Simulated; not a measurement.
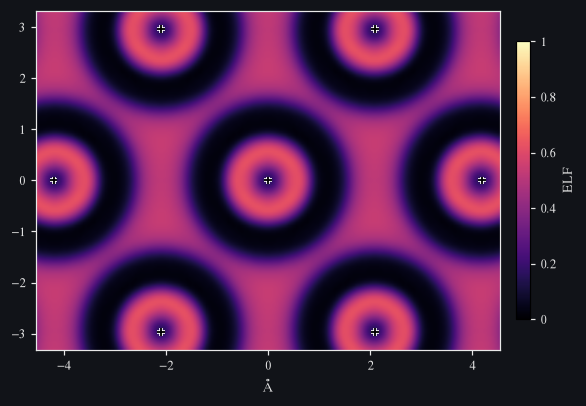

The ELF on a plane through atoms (crosses mark nuclei in the plane).

Level of theory: DFT PBE, scalar-relativistic, plane waves, PAW.

Candidates:
A. Na, a = 4.20 Å, b = 4.20 Å, c = 4.20 Å, α = 90.00°, β = 90.00°, γ = 90.00°. Space group Im-3m; computed without spin polarisation.
B. BaTe, a = 7.07 Å, b = 7.07 Å, c = 7.07 Å, α = 90.00°, β = 90.00°, γ = 90.00°. Space group Fm-3m; a cell that goes back to a database of computed crystals (as listed there, or changed since), not necessarily the ambient phase.

Which candidate gave the map?

Candidate A: Na on the (011) plane of the conventional cell, which holds Na. Na–Na (3.63 Å): the ELF is about 0.40 at the midpoint.

Of two timed runs behind this (PBE cell relaxation), the shorter took 2 s of wall time and the longer 2.6 s, on 4 threads of Arm Neoverse V1 or Intel Xeon Platinum 8488C (Sapphire Rapids). Shared hosts; development build.
